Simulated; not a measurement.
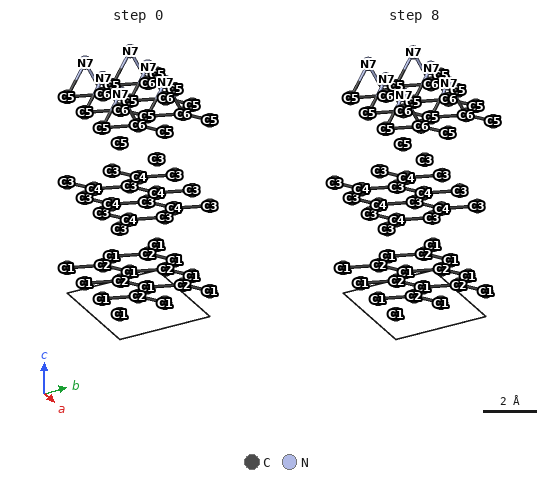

The structure of a slab of composition C6N (cut from the P6_3/mmc phase) before (left) and after (right) a constrained relaxation, at one scale.

Style: ball-and-stick. Shown: the 3 × 2 repeat of the cell, outlined in the plane, without the vacuum, slightly off an axis.

Case: N put at a bridge C-C site. The slab is the (0 0 1) face of C with N on it. 2 atoms are held fixed.

These are results of DFT PBE+D3(BJ), scalar-relativistic, plane waves, PAW, not measurements.

Input
```yaml
crystal:
  lattice:
    - [2.4649796689, 0.0, 0.0]
    - [-1.2324898345, 2.1347350131, 0.0]
    - [0.0, 0.0, 25.7384333923]
  atoms:
    - { symbol: C, position: [0.0, 0.0, 0.330245439] }
    - { symbol: C, position: [0.3333333333, 0.6666666667, 0.3302454299] }
    - { symbol: C, position: [0.0, 0.0, 0.4611476011] }
    - { symbol: C, position: [0.6666666667, 0.3333333333, 0.4611475919] }
    - { symbol: C, position: [0.0, 0.0, 0.5920497631] }
    - { symbol: C, position: [0.3333333333, 0.6666666667, 0.592049754] }
    - { symbol: "N", position: [0.1666666667, 0.3333333333, 0.6425578877] }
basis:
  ecutwfc: 420
kpoints:
  mp_grid: { grid: [12, 12, 1] }
hamiltonian:
  xc: pbe
  dispersion: d3bj
scf:
  occupations: { method: gaussian, width: 0.1 }
output:
  forces: true
  eigenvalues: true
relax:
  adjacent_minimum: "off"
  f_tol: 0.03
  max_steps: 70
  constraints: [{ sites: [0, 1] }]
efield:
  axis: 3
  dipole_correction: true
  ramp_width: 0.04
```

Run as
```bash
dft run input.yaml --threads 1 --pin off --max-ram 2560MiB --backend cpu --events-out ev --progress --plain --runs-dir out
```

> Summarise the run.

The largest moves, 0.34 Å, are those of C3 and C4. C3 goes within the plane. Largest moves by element: C 0.34 Å, N 0.29 Å. The cell stays as it was. Near-neighbour distances that change, for instance: C5–C6 1.423 → 1.401 Å, C5–C6 (another image) 1.423 → 1.434 Å, C5–N7 1.482 → 1.471 Å. After 7 accepted moves (8 points after the start) the energy has fallen by 18.7 meV per cell of the calculation. The largest force component goes from 1.3 to 0.028 eV/Å. 1 step only repeated the SCF at the same geometry. The forces were under the threshold at step 4 (counted from 0), but the run went on from there. Cost: 3.6 min on 1 thread of Intel(R) Xeon(R) Processor @ 2.50GHz (Skylake/Cascade Lake), with other jobs on the host, peak memory 0.43 GiB.

Limits of the set-up: the cell has an odd number of electrons but was run without spin polarisation; the periodic images lie only 2.5 Å apart, so the values are limited by the cell's size.
